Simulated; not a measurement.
Ge (slab)

Input

```
crystal:
  lattice:
    - [8.0601468051, 0.0, 0.0]
    - [-4.0300734025, 6.9802918914, 0.0]
    - [0.0, 0.0, 25.1597764426]
  atoms:
    - { symbol: Ge, position: [0.6666666667, 0.3333333333, 0.3179678491] }
    - { symbol: Ge, position: [0.6666666667, 0.8333333333, 0.3179678491] }
    - { symbol: Ge, position: [0.1666666667, 0.3333333333, 0.3179678491] }
    - { symbol: Ge, position: [0.1666666667, 0.8333333333, 0.3179678491] }
    - { symbol: Ge, position: [0.5, 0.5, 0.3506642958] }
    - { symbol: Ge, position: [0.5, 0.0, 0.3506642958] }
    - { symbol: Ge, position: [0.0, 0.5, 0.3506642958] }
    - { symbol: Ge, position: [0.0, 0.0, 0.3506642958] }
    - { symbol: Ge, position: [0.0019502486, 0.5019193569, 0.4539148159] }
    - { symbol: Ge, position: [0.0013367376, -0.0011492267, 0.453892217] }
    - { symbol: Ge, position: [0.5007322365, 0.5002230015, 0.4538861221] }
    - { symbol: Ge, position: [0.4996187222, -0.0009812171, 0.4539479988] }
    - { symbol: Ge, position: [0.8334448065, 0.6662021046, 0.485521982] }
    - { symbol: Ge, position: [0.8346704885, 0.1669953782, 0.4830575609] }
    - { symbol: Ge, position: [0.3344205466, 0.6664174384, 0.4857636059] }
    - { symbol: Ge, position: [0.3343907153, 0.1670735345, 0.4850598264] }
basis:
  ecutwfc: 420
kpoints:
  mp_grid: { grid: [3, 3, 1] }
hamiltonian:
  xc: pbe
  dispersion: d3bj
scf:
  occupations: { method: gaussian, width: 0.1 }
output:
  forces: true
  eigenvalues: true
  write_density: true
  volumetric_format: npy
efield:
  axis: 3
  dipole_correction: true
  ramp_width: 0.04
```

Command:

```sh
dft run input.yaml --threads 4 --pin off --max-ram 10240MiB --backend cpu --events-out ev --progress --plain --runs-dir out
```

Level of theory: DFT PBE+D3(BJ), scalar-relativistic, plane waves, PAW.

What can the converged valence pseudo-density tell about the bonding?

Answer. Ge–Ge (2.60 Å): ρ is about 0.38 e/Å³ halfway.

Does the calculation make it a metal, or give it a gap?

Answer. It has no gap at the Fermi level in this calculation.

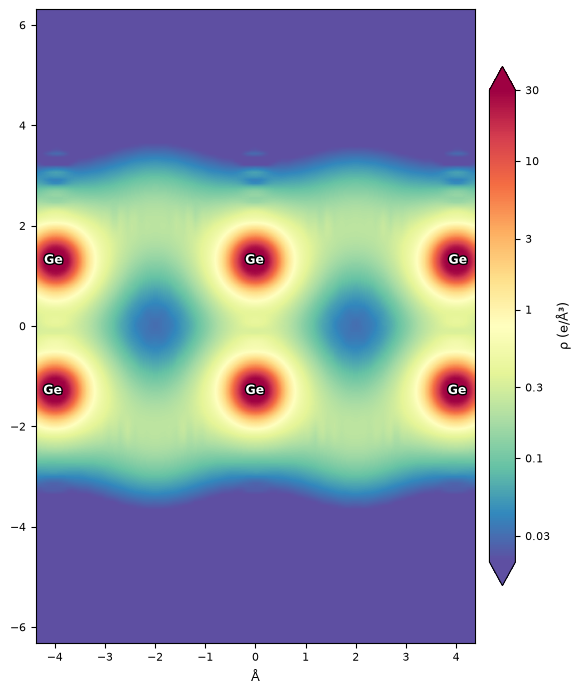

Computed valence pseudo-density on the (11̄0) plane of the calculation cell, a cut from vacuum to vacuum. 

The density is the valence pseudo-density of a PAW calculation; it isn't the true density close to the nuclei.

Run time: the PBE+D3(BJ) single point behind this (16 atoms in its input) took 22 s of wall time on 4 threads of Intel Xeon Platinum 8259CL (Skylake/Cascade Lake), with a peak memory of 3.4 GiB. The host was shared with other jobs. The program was a development build.
